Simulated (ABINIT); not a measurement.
Mn: geometry relaxation (part 1 of 3)

The run: geometry relaxation of Mn (P6₃/mmc, 2 atoms in the cell). Method and program: Kohn-Sham DFT of a periodic cell, LDA, JTH PAW LDA v2.0, spin-polarised (ABINIT 10.8.3).

The structure derives from a Materials Project entry.

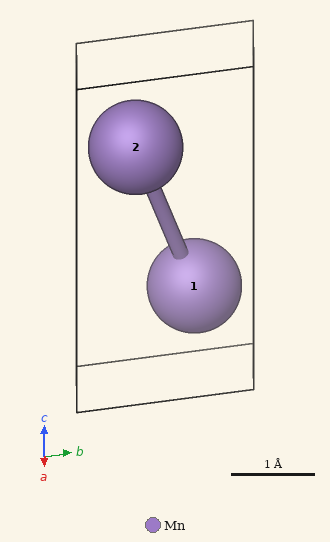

*The starting structure (ball-and-stick view of the cell of the calculation, seen at an oblique angle; atoms are numbered from 1 in the order of the input). An atom can appear more than once, as a periodic image.*

Near neighbours in the periodic cell (some may lie outside the picture): Mn has 12 Mn at 2.47 to 2.48 Å.

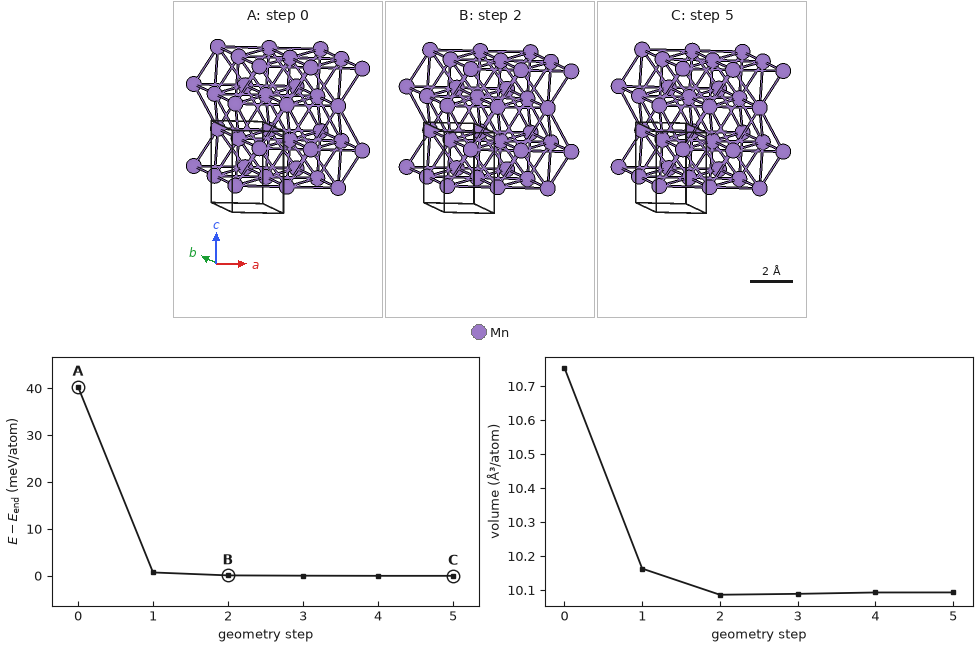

*Frames of the relaxation (ball-and-stick view of the cell of the calculation, repeated 3 × 3 × 2, seen slightly off an axis) above the curves, on which the letters mark them (steps are counted from 0).*

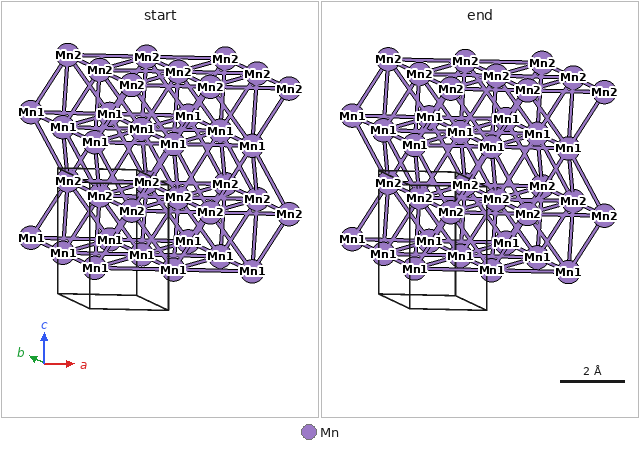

*Before (left) and after (right) the relaxation, at one scale (ball-and-stick view of the cell of the calculation, repeated 3 × 3 × 2, seen slightly off an axis).*

The energy falls by 40.3 meV per atom in 5 geometry steps. All forces vanish by symmetry, so only the cell relaxes. The atoms keep their places relative to the cell (all moves are under 0.005 Å). The drawn cell changes as follows: a = b 2.484 → 2.426 Å (−2.3 %), c 4.026 → 3.961 Å (−1.6 %); the volume changes by −6.1 %. Distances before and after: Mn1–Mn1 2.484 → 2.426 Å, Mn1–Mn2 2.472 → 2.426 Å. The space group stays P6_3/mmc (No. 194). (Atoms are counted from 1 in the order of the input.)

The input and output of the run follow.

Input
```
# Pseudopotentials
pp_dirpath "./"
pseudos "Mn.LDA_PW-JTH.xml"

# Structure
acell 4.6934102968 4.693410297 7.6084058743
rprim
     1.0000000000     0.0000000000     0.0000000000
    -0.5000000000     0.8660254038     0.0000000000
     0.0000000000     0.0000000000     1.0000000000
ntypat 1
znucl 25
natom 2
typat 1 1
xred
     0.3333333333     0.6666666667     0.2500000000
     0.6666666667     0.3333333333     0.7500000000
chkprim 0
chksymtnons 0
tolsym 1.0e-6

# Plane-wave basis
ecut 26.0
pawecutdg 48.0

# k points
kptopt 1
ngkpt 7 7 4
nshiftk 1
shiftk 0.0 0.0 0.0

# Exchange and correlation
ixc 7

# Bands and occupations
nband 21
occopt 3
tsmear 0.00183747

# Spin
nsppol 2
spinat
     0.0000000000     0.0000000000     4.0000000000
     0.0000000000     0.0000000000     4.0000000000

# SCF cycle
nstep 100
tolvrs 1.0e-9

# Output
iomode 3
prtwf 0
prtden 0
prteig 0
prtebands 0
enunit 1

# Relaxation
ionmov 2
ntime 60
tolmxf 5.0e-5
optcell 2
dilatmx 1.08
ecutsm 0.5
```

Run as:
```bash
abinit run.abi > log 2>&1
```

Output
```
.Version 10.8.3 of ABINIT
 Symmetries : space group P6_3/m m c (#194); Bravais hP (primitive hexag.)
================================================================================
 Values of the parameters that define the memory need of the present run
     intxc =       0    ionmov =       2      iscf =      17    lmnmax =      18
     lnmax =       6     mgfft =      40  mpssoang =       3    mqgrid =    3001
     natom =       2  nloc_mem =       2    nspden =       2   nspinor =       1
    nsppol =       2      nsym =      24    n1xccc =       1    ntypat =       1
    occopt =       3   xclevel =       1
       mpw =        1171          nfft =       23040          nkpt =          24
 PAW method is used; the additional fine FFT grid is defined by:
   mgfftf=        54    nfftf =     55296
================================================================================
================================================================================

--------------------------------------------------------------------------------
------------- Echo of variables that govern the present computation ------------
--------------------------------------------------------------------------------
 -outvars: echo values of preprocessed input variables --------
            acell      4.6934102968E+00  4.6934102970E+00  7.6084058743E+00 Bohr
              amu      5.49380500E+01
          chkprim           0
      chksymtnons           0
          dilatmx      1.08000000E+00
             ecut      2.60000000E+01 Hartree
           ecutsm      5.00000000E-01 Hartree
           enunit           1
           ionmov           2
              ixc           7
         kptrlatt        7    0    0      0    7    0      0    0    4
          kptrlen      3.04336235E+01
            natom           2
            nband          21
            ngfft          24      24      40
          ngfftdg          32      32      54
             nkpt          24
           nspden           2
           nsppol           2
            nstep         100
             nsym          24
            ntime          60
           ntypat           1
           occopt           3
          optcell           2
        pawecutdg      4.80000000E+01 Hartree
           prtden           0
        prtebands           0
           prteig           0
            prtwf           0
            rprim      1.0000000000E+00  0.0000000000E+00  0.0000000000E+00
                      -5.0000000000E-01  8.6602540380E-01  0.0000000000E+00
                       0.0000000000E+00  0.0000000000E+00  1.0000000000E+00
          spgroup         194
           spinat      0.0000000000E+00  0.0000000000E+00  4.0000000000E+00
                       0.0000000000E+00  0.0000000000E+00  4.0000000000E+00
           tolsym      1.00000000E-06
           tolvrs      1.00000000E-09
           tsmear      1.83747000E-03 Hartree
            typat      1  1
           useylm           1
           xangst     -3.5278256981E-11  1.4339335533E+00  1.0065487493E+00
                       1.2418228844E+00  7.1696677664E-01  3.0196462479E+00
            xcart     -6.6666243893E-11  2.7097416984E+00  1.9021014686E+00
                       2.3467051484E+00  1.3548708492E+00  5.7063044057E+00
             xred      3.3333333333E-01  6.6666666667E-01  2.5000000000E-01
                       6.6666666667E-01  3.3333333333E-01  7.5000000000E-01
            znucl       25.00000

================================================================================

 chkinp: Checking input parameters for consistency.

================================================================================
== DATASET  1 ==================================================================

--- !DatasetInfo
iteration_state: {dtset: 1, }
dimensions: {natom: 2, nkpt: 24, mband: 21, nsppol: 2, nspinor: 1, nspden: 2, mpw: 1171, }
cutoff_energies: {ecut:  26.0, pawecutdg:  48.0, }
electrons: {nelect:   3.00000000E+01, charge:   0.00000000E+00, occopt:   3.00000000E+00, tsmear:   1.83747000E-03, }
meta: {optdriver: 0, ionmov: 2, optcell: 2, iscf: 17, paral_kgb: 0, }
...

 Exchange-correlation functional for the present dataset will be:
  LDA: Perdew-Wang 92 LSD fit to Ceperley-Alder data - ixc=7
  J.P.Perdew and Y.Wang, PRB 45, 13244 (1992)

 Real(R)+Recip(G) space primitive vectors, cartesian coordinates (Bohr,Bohr^-1):
 R(1)=  4.6934103  0.0000000  0.0000000  G(1)=  0.2130647  0.1230130  0.0000000
 R(2)= -2.3467051  4.0646125  0.0000000  G(2)=  0.0000000  0.2460259  0.0000000
 R(3)=  0.0000000  0.0000000  7.6084059  G(3)=  0.0000000  0.0000000  0.1314336
 Unit cell volume ucvol=  1.4514476E+02 bohr^3
 Angles (23,13,12)=  9.00000000E+01  9.00000000E+01  1.20000000E+02 degrees

 Coarse grid specifications (used for wave-functions):

 getcut: wavevector=  0.0000  0.0000  0.0000  ngfft=  24  24  40
         ecut(hartree)=     30.326   => boxcut(ratio)=   2.06275

 Fine grid specifications (used for densities):

 getcut: wavevector=  0.0000  0.0000  0.0000  ngfft=  32  32  54
         ecut(hartree)=     55.987   => boxcut(ratio)=   2.02419

--- Pseudopotential description ------------------------------------------------
- pspini: atom type   1  psp file is ./Mn.LDA_PW-JTH.xml
 Pseudopotential format is: paw10
 basis_size (lnmax)=  6 (lmn_size= 18), orbitals=   0   0   1   1   2   2
 Spheres core radius: rc_sph= 2.11191681
 Shapefunction is SIN type: shapef(r)=[sin(pi*r/rshp)/(pi*r/rshp)]**2
 Radius for shape functions =  1.80270168
 Compensation charge density is not taken into account in XC energy/potential

   1.75703643E+03                                ecore*ucvol(ha*bohr**3)
--------------------------------------------------------------------------------

================================================================================

=== [ionmov= 2] Broyden-Fletcher-Goldfarb-Shanno method (forces)
================================================================================

--- Iteration: ( 1/60) Internal Cycle: (1/1)
--------------------------------------------------------------------------------

---SELF-CONSISTENT-FIELD CONVERGENCE--------------------------------------------

--- !BeginCycle
iteration_state: {dtset: 1, itime: 1, icycle: 1, }
solver: {iscf: 17, nstep: 100, nline: 4, wfoptalg: 10, }
tolerances: {tolvrs: 1.00E-09, }
...

     iter   Etot(hartree)      deltaE(h)  residm     nres2   difmagsph maxmagsph
 ETOT  1  -210.28435224263    -2.103E+02 1.771E+00 6.572E+02 8.607E-01 8.607E-01
 ETOT  2  -210.68415905084    -3.998E-01 3.972E-02 7.621E+02 1.523E+00 2.384E+00
 ETOT  3  -209.87137049573     8.128E-01 2.412E-01 4.573E+01 1.389E+00 9.949E-01
 ETOT  4  -209.86505281340     6.318E-03 1.274E-02 2.664E+00 4.871E-01 5.077E-01
 ETOT  5  -209.88371391944    -1.866E-02 7.140E-03 1.579E+01 5.081E-01 3.886E-04
 ETOT  6  -209.87223363090     1.148E-02 4.989E-03 8.447E-01 2.832E-01 2.828E-01
 ETOT  7  -209.87094119975     1.292E-03 1.924E-03 1.636E-01 1.366E-01 1.462E-01
 ETOT  8  -209.87091320436     2.800E-05 1.142E-03 2.462E-02 6.153E-02 8.470E-02
 ETOT  9  -209.87090788868     5.316E-06 2.392E-03 3.813E-03 3.148E-02 5.322E-02
 ETOT 10  -209.87091371045    -5.822E-06 7.619E-04 1.197E-03 2.017E-02 3.305E-02
 ETOT 11  -209.87091842474    -4.714E-06 5.162E-04 1.077E-04 2.082E-02 1.223E-02
 ETOT 12  -209.87091929583    -8.711E-07 1.612E-04 2.395E-05 8.657E-03 3.574E-03
 ETOT 13  -209.87091937311    -7.728E-08 1.419E-04 6.806E-07 3.154E-03 4.195E-04
 ETOT 14  -209.87091937381    -6.984E-10 1.856E-04 2.567E-07 6.221E-05 3.573E-04
 ETOT 15  -209.87091937453    -7.215E-10 1.539E-04 4.296E-09 3.763E-04 1.906E-05
 ETOT 16  -209.87091937454    -9.408E-12 1.825E-04 4.228E-10 1.639E-05 2.670E-06

 At SCF step   16       nres2   =  4.23E-10 < tolvrs=  1.00E-09 =>converged.

 Cartesian components of stress tensor (hartree/bohr^3)
  sigma(1 1)=  6.41821942E-04  sigma(3 2)=  0.00000000E+00
  sigma(2 2)=  6.41821932E-04  sigma(3 1)=  0.00000000E+00
  sigma(3 3)=  5.81668215E-04  sigma(2 1)=  2.06770293E-12

--- !ResultsGS
iteration_state: {dtset: 1, itime: 1, icycle: 1, }
comment   : Summary of ground state results
lattice_vectors:
- [  4.6934103,   0.0000000,   0.0000000, ]
- [ -2.3467051,   4.0646125,   0.0000000, ]
- [  0.0000000,   0.0000000,   7.6084059, ]
lattice_lengths: [   4.69341,    4.69341,    7.60841, ]
lattice_angles: [ 90.000,  90.000, 120.000, ] # degrees, (23, 13, 12)
lattice_volume:   1.4514476E+02
convergence: {deltae: -9.408E-12, res2:  4.228E-10, residm:  1.825E-04, diffor: null, }
etotal    :  -2.09870919E+02
entropy   :   0.00000000E+00
fermie    :   3.73903934E-01
cartesian_stress_tensor: # hartree/bohr^3
- [  6.41821942E-04,   2.06770293E-12,   0.00000000E+00, ]
- [  2.06770293E-12,   6.41821932E-04,   0.00000000E+00, ]
- [  0.00000000E+00,   0.00000000E+00,   5.81668215E-04, ]
pressure_GPa:  -1.8293E+01
xred      :
- [  3.3333E-01,   6.6667E-01,   2.5000E-01, Mn]
- [  6.6667E-01,   3.3333E-01,   7.5000E-01, Mn]
cartesian_forces: # hartree/bohr
- [ -3.44224568E-28,  -1.98738147E-28,  -0.00000000E+00, ]
- [  3.44224568E-28,   1.98738147E-28,  -0.00000000E+00, ]
force_length_stats: {min:   3.97476294E-28, max:   3.97476294E-28, mean:   3.97476294E-28, }
...

 Integrated electronic and magnetization densities in atomic spheres:
 ------------------------------------------------------------------------------------------------------------
 Radius=ratsph(iatom), smearing ratsm=  0.0000. Diff(up-dn)=approximate z local magnetic moment.
    Atom    Radius    up_density   dn_density  Total(up+dn)  Diff(up-dn)
    1 Mn   2.11192     6.704072     6.704075     13.408147    -0.000003
    2 Mn   2.11192     6.704072     6.704075     13.408147    -0.000003
 ------------------------------------------------------------------------------------------------------------
  Sum:                13.408145    13.408150     26.816295    -0.000005
 Total magnetization (from the atomic spheres):               -0.000005
 Total magnetization (exact up - dn):                         -0.000005

---OUTPUT-----------------------------------------------------------------------

 Cartesian coordinates (xcart) [bohr]
 -6.66662438932889E-11  2.70974169843900E+00  1.90210146857500E+00
  2.34670514836667E+00  1.35487084921950E+00  5.70630440572500E+00
 Reduced coordinates (xred)
  3.33333333333333E-01  6.66666666666666E-01  2.50000000000000E-01
  6.66666666666666E-01  3.33333333333333E-01  7.50000000000000E-01
 Cartesian forces (fcart) [Ha/bohr]; max,rms= 3.44225E-28 2.29483E-28 (free atoms)
 -3.44224568432500E-28 -1.98738147242616E-28 -0.00000000000000E+00
  3.44224568432500E-28  1.98738147242616E-28 -0.00000000000000E+00
 Gradient of E wrt nuclear positions in reduced coordinates (gred)
  1.61558713389263E-27  1.47474517912870E-43  0.00000000000000E+00
 -1.61558713389263E-27 -1.47474517912870E-43 -0.00000000000000E+00
 Scale of Primitive Cell (acell) [bohr]
  4.69341029680000E+00  4.69341029700000E+00  7.60840587430000E+00
 Real space primitive translations (rprimd) [bohr]
  4.69341029680000E+00  0.00000000000000E+00  0.00000000000000E+00
 -2.34670514850000E+00  4.06461254765850E+00  0.00000000000000E+00
  0.00000000000000E+00  0.00000000000000E+00  7.60840587430000E+00
 Unitary Cell Volume (ucvol) [Bohr^3]=  1.45144755292214E+02
 Angles (23,13,12)= [degrees]
  9.00000000000000E+01  9.00000000000000E+01  1.19999999999554E+02
 Lengths [Bohr]
  4.69341029680000E+00  4.69341029706325E+00  7.60840587430000E+00
 Stress tensor in cartesian coordinates (strten) [Ha/bohr^3]
  6.41821941747195E-04  2.06770293373337E-12  0.00000000000000E+00
  2.06770293373337E-12  6.41821931564091E-04  0.00000000000000E+00
  0.00000000000000E+00  0.00000000000000E+00  5.81668215383427E-04
 Total energy (etotal) [Ha]= -2.09870919374538E+02

--- Iteration: ( 2/60) Internal Cycle: (1/1)
--------------------------------------------------------------------------------
```

The LDA cell relaxation behind this (2 atoms in its input) needed 97 s of wall time on one thread of Intel Xeon 6975P-C (Granite Rapids). The host was shared with other jobs.
